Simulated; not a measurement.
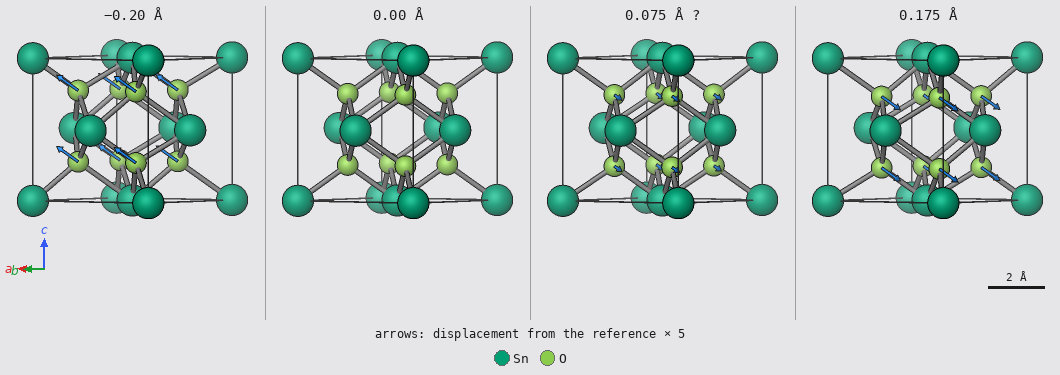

Energy scan for crystalline SnO2 (Fm-3m), in which the whole O sublattice is shifted rigidly, towards the nearest copy of atom 1 (Sn) at 2.227 Å, all else fixed. A ball-and-stick model of the conventional cell (4 times the calculation's cell), seen from a free direction. Blue arrows: displacements from the reference. Lengths and directions refer to the drawn axes.

Computed with an electronic-structure code, DFT PBE, scalar-relativistic, plane waves, PAW. Set-up: plane-wave cutoff 420 eV; k-point mesh 16 × 16 × 16; occupations gaussian; smearing width 0.15 eV; no spin polarisation. Energies (free energies at the smearing named) are counted from the relaxed crystal.

| displacement (Å) | ΔE (meV/cell) |
| --- | --- |
| −0.200 | 170.1 |
| −0.100 | 39.4 |
| 0.000 | 0.0 |
| 0.025 | 2.4 |
| 0.050 | 9.7 |
| 0.075 | ? |
| 0.125 | 62.5 |
| 0.150 | 91.5 |
| 0.175 | 127.2 |

> Fill in the missing row.

A straight line between the two neighbours gives 27.3 meV/cell. A cubic through the four nearest rows (0.025, 0.050, 0.125, 0.150) gives, with Lagrange weights, (−0.3000)(2.4) + (1.0000)(9.7) + (0.5000)(62.5) + (−0.2000)(91.5) = 21.9 meV/cell. The calculation gives 21.9 meV/cell, so the cubic is right to the digits shown and the straight line 5.4 meV/cell too high, as the curve bends upwards here.

The whole profile:

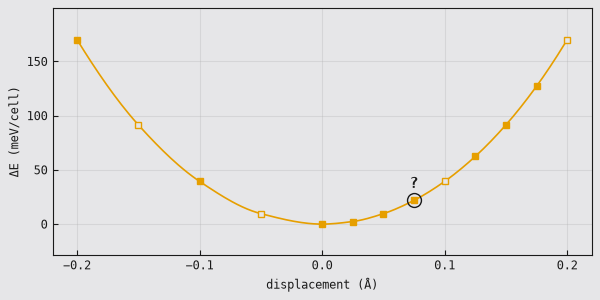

Time and hardware: 9 of the runs behind this (PBE single point; inputs of 3 atoms) took 5.2 to 25 s of wall time each (median 19 s), on one thread of Intel Xeon Platinum 8259CL (Skylake/Cascade Lake). Launch command: `dft run input.yaml --threads 1 --pin off --max-ram 2560MiB --backend cpu --events-out ev --progress --plain --runs-dir out`. The hosts were shared, so the times are rough. The program was a development build.
